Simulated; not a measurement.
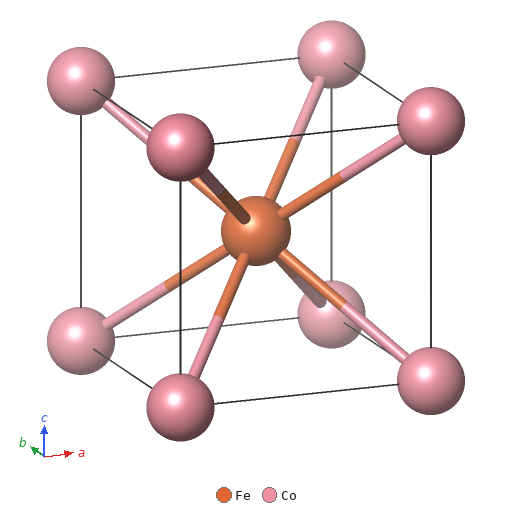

System: FeCo, space group Pm-3m (No. 221). The picture shows the conventional cell.

Starting cell:
```yaml
crystal:
  lattice:
    - [2.85700, 0.00000, 0.00000]
    - [0.00000, 2.85700, 0.00000]
    - [0.00000, 0.00000, 2.85700]
  atoms:
    - { symbol: Fe, position: [0.50000, 0.50000, 0.50000] }
    - { symbol: Co, position: [0.00000, 0.00000, 0.00000] }
```

Method: volume and cell lengths of one structure relaxed by several density functionals; plane waves with PAW datasets, Γ-centred k mesh. All runs: collinear spin. The state reached is ferromagnetic.

```csv
setting,value
occupations,Gaussian
smearing width,0.1 eV
```

The space group named is that of the starting cell.

Describe the result: the volume by functional. The cases: PBE+D3(BJ); LDA; PBE.

LDA gives 10.564 Å³/atom, PBE+D3(BJ) 11.211 Å³/atom and PBE 11.512 Å³/atom.

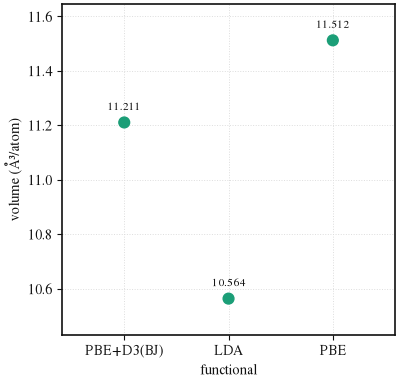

Time and hardware: 3 of the runs behind this (inputs of 2 atoms) took 31 to 45 s of wall time each, on one thread of Arm Neoverse V1 or Intel Xeon 6975P-C (Granite Rapids). The hosts were shared, so the times are rough. The program was a development build.
